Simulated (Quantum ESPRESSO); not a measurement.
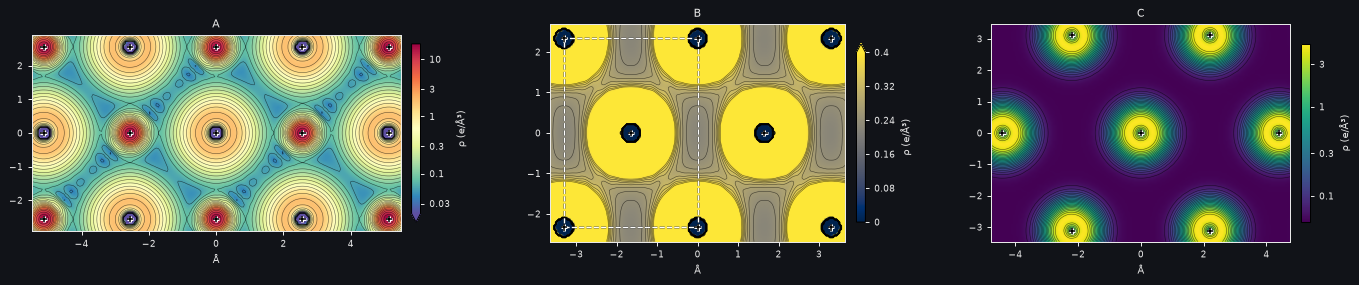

The valence charge density (pseudo) of 3 systems, each on a plane through atoms (crosses mark nuclei in the plane).

Method: Quantum ESPRESSO 7.5, Kohn-Sham DFT of a periodic cell, PBE, SSSP 1.3 efficiency PBE.

System 1: LiCl, the (001) plane of the conventional cell. Space group Fm-3m.

System 2: Ca, the (011̄) plane of the conventional cell. Space group I4/mmm; a cell that goes back to a database of computed crystals (as listed there, or changed since), not necessarily the ambient phase.

System 3: Ta, the (110) plane of the conventional cell. Space group Im-3m; computed pressure about 2 GPa in this cell.

```
Ta
1.0
     3.30256    0.00000    0.00000
     0.00000    3.30256    0.00000
     0.00000    0.00000    3.30256
Ta
2
Cartesian
  0.0000 0.0000 0.0000
  1.6513 1.6513 1.6513
```

Which map belongs to which system?

Panel A is system 1, LiCl: the plane holds Cl and Li. Li–Cl (2.56 Å): ρ is about 0.22 e/Å³ halfway. Panel B is system 3, Ta: the plane holds Ta. Ta–Ta (2.86 Å): ρ at the midpoint is about 0.31 e/Å³. Panel C is system 2, Ca: the plane holds Ca. Ca–Ca (3.81 Å): the density is about 0.05 e/Å³ at the midpoint.

Time and hardware: 3 timed runs behind this (PBE single point) took 9.8 to 20 s of wall time each, on one thread of various Arm Neoverse and Intel Xeon processors. The hosts were shared with other jobs.
